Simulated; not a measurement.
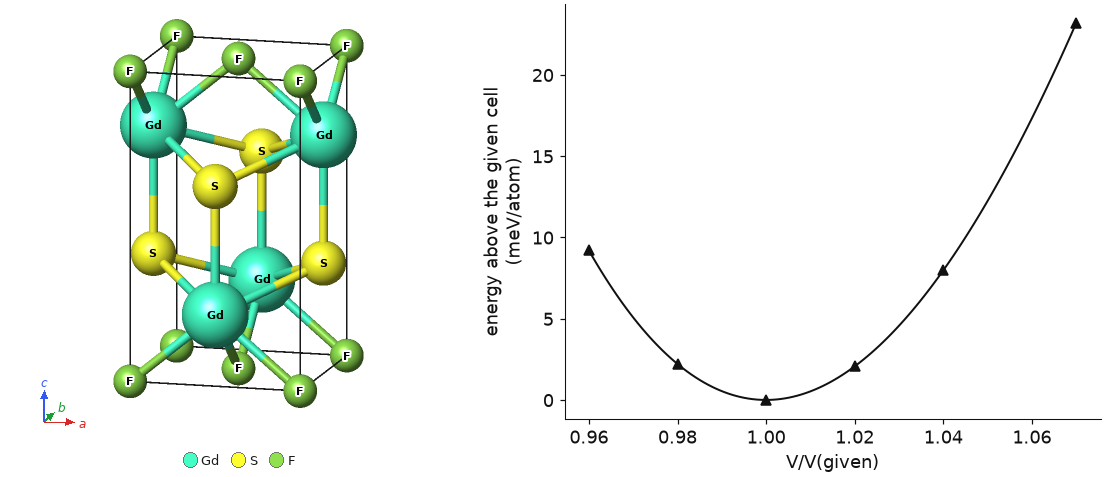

The picture above shows the energy above the given cell against V/V(given) for GdSF, space group P4/nmm (No. 129). The conventional cell is drawn beside the plot.

Structure:
```cif
data_structure
_symmetry_space_group_name_H-M 'P 1'
_symmetry_Int_Tables_number 1
_cell_length_a 3.8486
_cell_length_b 3.8486
_cell_length_c 6.9153
_cell_angle_alpha 90.000
_cell_angle_beta 90.000
_cell_angle_gamma 90.000
_cell_volume 102.43
loop_
_atom_site_label
_atom_site_type_symbol
_atom_site_fract_x
_atom_site_fract_y
_atom_site_fract_z
_atom_site_occupancy
Gd1 Gd 0.50000 0.00000 0.23037 1
Gd2 Gd 0.00000 0.50000 0.76963 1
S1 S 0.50000 0.00000 0.64435 1
S2 S 0.00000 0.50000 0.35565 1
F1 F 0.00000 0.00000 0.00000 1
F2 F 0.50000 0.50000 0.00000 1
```

Method: plane-wave density functional theory, PAW datasets, Gaussian smearing 0.05 eV: equation of state, the given cell scaled in volume with shape and atoms relaxed at each volume (as far as symmetry leaves them free); third-order Birch-Murnaghan fit. Level: PBE, spin-orbit.

- PAW set: soft_2
- spin axis: z
- wave cutoff: 420 eV
- k mesh: 6×6×4
- symmetry use: detected

V(given) is 17.07 Å³/atom.

This calculation gives: equilibrium volume 17.07 Å³/atom and bulk modulus 100 GPa.

Now Gd is replaced by La on all its sites, which gives LaSF in the same structure. Predict the effect.

The equilibrium volume rises from 17.07 to 19.27 Å³/atom (+13 %) and the bulk modulus falls from 100 to 91 GPa (−9.0 %).

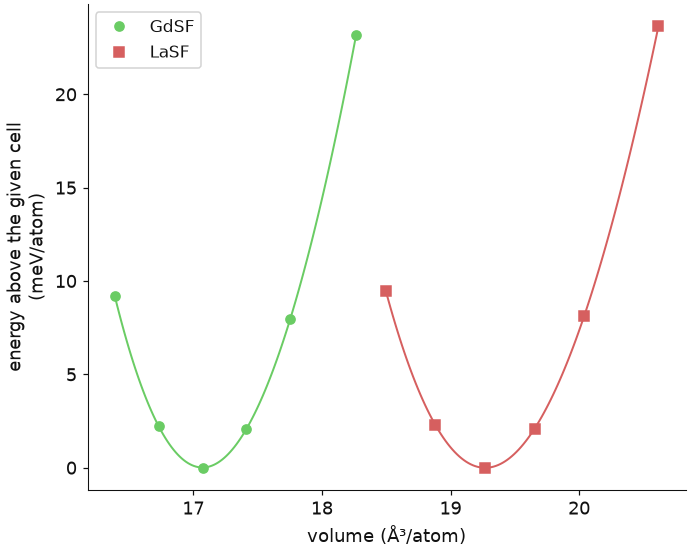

The two results together.

For GdSF, limits of the calculation: stress loosely converged.

V0 and the bulk modulus come from third-order Birch–Murnaghan fits.

Timing: 12 of the runs behind this (inputs of 6 atoms) took 36 s to 4.2 min of wall time each (median 2.4 min), on 4 threads of Arm Neoverse V1 or Intel Xeon Platinum 8259CL (Skylake/Cascade Lake). Launch command: `dft run input.yaml --threads 4 --pin off --max-ram 8192MiB --backend cpu --events-out ev --progress --plain --runs-dir out`. The hosts were shared, so the times are rough. The program was a development build.
